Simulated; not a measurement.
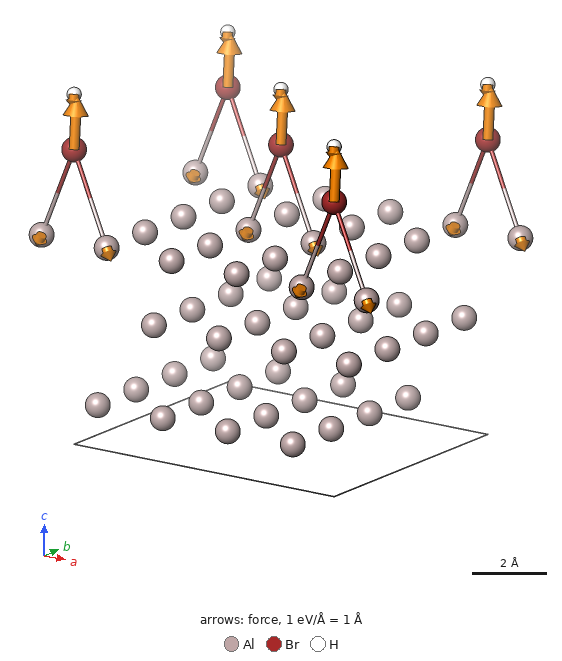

Starting geometry of a slab of composition Al24HBr (cut from the Fm-3m phase) with the computed forces as orange arrows. Style: ball-and-stick. Shown: the cell of the calculation, outlined in the plane, without the vacuum (origin shifted), slightly off an axis.

Case: 2 HBr a cell, upright, over a bridge Al-Al site. The slab is the (1 1 1) face of Al with HBr on it. 16 atoms are held fixed.

Theory: DFT PBE, scalar-relativistic, plane waves, PAW. Settings: plane-wave cutoff 420 eV; k-point mesh 2 × 2 × 1; occupations gaussian; smearing width 0.1 eV; no spin polarisation; dipole correction; atoms relaxed in a fixed cell; force threshold 0.04 eV/Å; at most 100 steps.

**What follows when this structure is relaxed?**

It isn't relaxed: the largest force vector, on Br atoms, is 1.55 eV/Å. The final displacements follow the starting forces only in part (cosine between the two patterns 0.52). The largest moves, 1.10 Å, are those of Br atoms. By element the largest moves are Br 1.10 Å, H 0.96 Å, Al 0.01 Å. The cell doesn't change. Some distances before and after: Al–Br 2.914 → 3.896 Å, Br–H 1.529 → 1.439 Å. Near contacts open, among them: Al–Br (2.91 → 3.89 Å), Al–Br (2.91 → 3.90 Å). After 6 geometry steps the energy has fallen by 0.818 eV per cell of the calculation. Largest force component: 1.5 eV/Å at the start, 0.03 eV/Å at the end.

Time and hardware: the PBE relaxation behind this (52 atoms in its input) needed 11 min (wall time) on 4 threads of Intel Xeon at 2.5 GHz (Skylake/Cascade Lake), with a peak memory of 7.4 GiB. Command: `dft run input.yaml --threads 4 --pin off --max-ram 10240MiB --backend cpu --events-out ev --progress --plain --runs-dir out`. The host was shared, so the time is rough. The program was a development build.
